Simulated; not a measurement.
System: InGaN₂, space group P3m1 (No. 156).

The given structure:
```yaml
crystal:
  lattice:
    - [3.35937, 0.00000, 0.00000]
    - [-1.67969, 2.90930, 0.00000]
    - [0.00000, 0.00000, 5.50489]
  atoms:
    - { symbol: In, position: [0.00000, 0.00000, 0.99764] }
    - { symbol: Ga, position: [0.66667, 0.33333, 0.49549] }
    - { symbol: N, position: [0.66667, 0.33333, 0.14619] }
    - { symbol: N, position: [0.00000, 0.00000, 0.60229] }
```

Calculation: one atom of a crystal moved along a line, all else fixed, by plane-wave density functional theory with PAW datasets, free energies less that of the undisturbed cell, pressure positive in compression; scalar-relativistic. Level: r2SCAN, no spin polarisation.

wave cutoff 500 eV; k mesh 12×12×6; occupations Gaussian; smearing width 0.05 eV; k shift (0, 0, 0) (mesh steps); start relaxed; moved atom 4; direction (0, −0.6113, −0.7914) (Cartesian unit vector).

What does the calculation give for the energy change, force along the direction (sum over moved atoms) and pressure against displacement? The displacement takes the values −0.4500, −0.2250, 0.0000, 0.1125, 0.3375, 0.4500 Å.

The energy rises on both sides of the starting structure, which is therefore a minimum along this path. The energy change is 1.35 eV/cell at displacement −0.4500 Å and 1.44 eV/cell at 0.4500 Å; the lowest computed point is at displacement 0.0000 Å (0.00 eV/cell), and no other minimum shows. The force along the direction (sum over moved atoms) falls from 6.5 eV/Å at displacement −0.4500 Å to −7.1 eV/Å at 0.4500 Å, and changes sign near 0.00 Å. The pressure goes from 9.456 GPa at displacement −0.4500 Å to 8.435 GPa at 0.4500 Å, not monotonically, with a low of −0.007 GPa at 0.0000 Å.

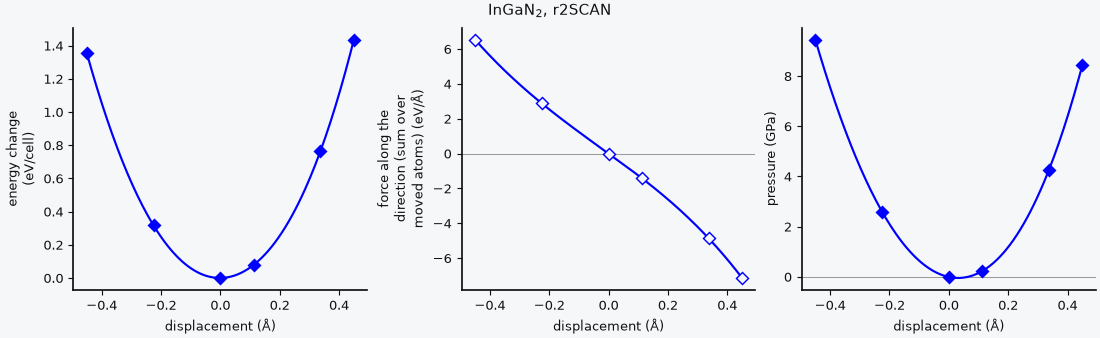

Cost: 6 of the runs behind this (r2SCAN single point; inputs of 4 atoms) took 25 to 52 s of wall time each (median 50 s), on one thread of AMD EPYC 7R43 (Zen 3). Launch command: `dft run input.yaml --threads 1 --pin off --max-ram 2560MiB --backend cpu --events-out ev --progress --plain --runs-dir out`. The hosts were shared, so the times are rough. The program was a development build.
